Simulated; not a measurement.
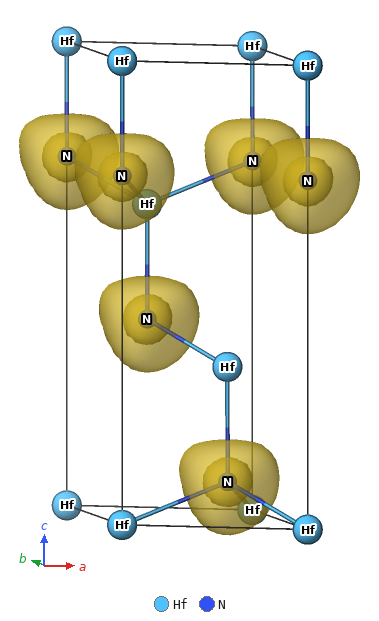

HfN. Isosurface of the ELF at 0.7 (yellow), seen slightly off an axis. Only the valence region is drawn (cores and ρ < 0.01 e/Å³ removed). Sticks mark near contacts.

Space group Cm (the run itself found P1); a structure from a database of computed crystals, not necessarily the ambient phase; changed on purpose from its base cell (all atoms moved at random, sigma 0.02 A a component); computed without spin polarisation.

Theory: DFT PBEsol, scalar-relativistic, plane waves, PAW.

In a PAW calculation such maps are meaningful between the atoms, not at the nuclei.

```xyz
6
Lattice="0.0000 2.4335 -2.4335 2.4335 0.0000 2.4335 4.8671 -4.8671 -4.8671" Properties=species:S:1:pos:R:3 pbc="T T T"
Hf    4.8660   -4.8660   -4.8660
Hf    4.8660   -2.4325   -2.4325
Hf    2.4324    0.0011   -2.4325
N     3.6639   -3.6553   -3.6599
N     3.6638   -1.2218   -1.2264
N     1.2303    1.2118   -1.2264
```

### Describe the localisation domains.

The ELF exceeds this value in three regions wrapped around N (the valence shell of each), counted in one cell of 6 atoms. Any copies at cell faces, edges or corners count once. Along the contacts the grid gives the following. Hf–N (2.09 Å): the ELF peaks at about 0.80 in the valence shell of N, 0.6 Å from its nucleus, and drops to about 0.25 between the two atoms; no shared electron pair shows on this line.

### Does the calculation make it a metal, or give it a gap?

It is gapless in this calculation (a metal or semimetal).

Time and hardware: the PBEsol single point behind this (2 atoms in its input) took 34 s on 2 threads of Intel Xeon Platinum 8259CL (Skylake/Cascade Lake), with a peak memory of 0.8 GiB. Launch command: `dft run input.yaml --threads 2 --pin off --max-ram 5120MiB --backend cpu --events-out ev --progress --plain --runs-dir out`. The host was shared, and the program was a development build.
